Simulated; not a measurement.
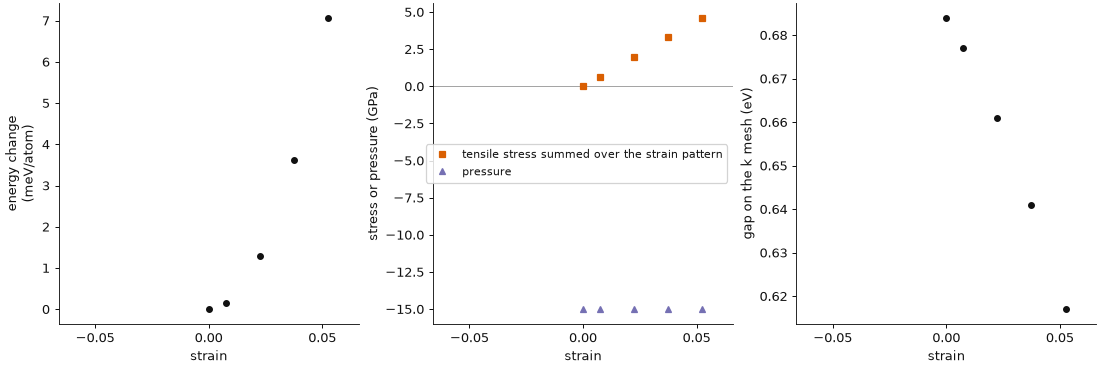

Plotted: energy change, tensile stress summed over the strain pattern, pressure and gap on the k mesh against strain for ZnO, space group Fm-3m (No. 225).

The given structure:
```yaml
crystal:
  lattice:
    - [0.00000, 2.16944, 2.16944]
    - [2.16944, 0.00000, 2.16944]
    - [2.16944, 2.16944, 0.00000]
  atoms:
    - { symbol: Zn, position: [0.00000, 0.00000, 0.00000] }
    - { symbol: O, position: [0.50000, 0.50000, 0.50000] }
```

Computed with an electronic-structure code: homogeneous strain of a crystal along one Voigt pattern with engineering shear, fractional coordinates fixed, by plane-wave density functional theory with PAW datasets, free energies less that of the undisturbed cell, pressure positive in compression; scalar-relativistic. Level: LDA, no spin polarisation.

```csv
setting,value
wave cutoff,420 eV
k mesh,12×12×12
occupations,Gaussian
smearing width,0.05 eV
k shift,"(0, 0, 0) (mesh steps)"
start,as given
strain pattern,"(0, 0, 0, 0, 1, 0) (xx yy zz yz xz xy with engineering shear)"
```

The points at strain −0.045, −0.015, 0.03 and 0.06 follow from computed ones by symmetry.

The points at strain −0.0600, −0.0450, −0.0300, −0.0150, 0.0150, 0.0300, 0.0450 and 0.0600 are left out of the plot. What values does the calculation give there?

```json
{"strain": "-0.0600", "energy change (meV/atom)": "9.24", "tensile stress summed over the strain pattern (GPa)": "-5.3", "pressure (GPa)": "-14.970", "gap on the k mesh (eV)": "0.603"}
{"strain": "-0.0450", "energy change (meV/atom)": "5.20", "tensile stress summed over the strain pattern (GPa)": "-4.0", "pressure (GPa)": "-14.987", "gap on the k mesh (eV)": "0.629"}
{"strain": "-0.0300", "energy change (meV/atom)": "2.30", "tensile stress summed over the strain pattern (GPa)": "-2.6", "pressure (GPa)": "-14.999", "gap on the k mesh (eV)": "0.652"}
{"strain": "-0.0150", "energy change (meV/atom)": "0.59", "tensile stress summed over the strain pattern (GPa)": "-1.3", "pressure (GPa)": "-15.005", "gap on the k mesh (eV)": "0.670"}
{"strain": "0.0150", "energy change (meV/atom)": "0.59", "tensile stress summed over the strain pattern (GPa)": "1.3", "pressure (GPa)": "-15.005", "gap on the k mesh (eV)": "0.670"}
{"strain": "0.0300", "energy change (meV/atom)": "2.30", "tensile stress summed over the strain pattern (GPa)": "2.6", "pressure (GPa)": "-14.999", "gap on the k mesh (eV)": "0.652"}
{"strain": "0.0450", "energy change (meV/atom)": "5.20", "tensile stress summed over the strain pattern (GPa)": "4.0", "pressure (GPa)": "-14.987", "gap on the k mesh (eV)": "0.629"}
{"strain": "0.0600", "energy change (meV/atom)": "9.24", "tensile stress summed over the strain pattern (GPa)": "5.3", "pressure (GPa)": "-14.970", "gap on the k mesh (eV)": "0.603"}
```

Keep in mind: reference crystal is not relaxed.

Cost: 9 of the runs behind this (LDA single point; inputs of 2 atoms) took 1.3 to 4.2 s of wall time each (median 4 s), on one thread (processor not recorded). The program was a development build.
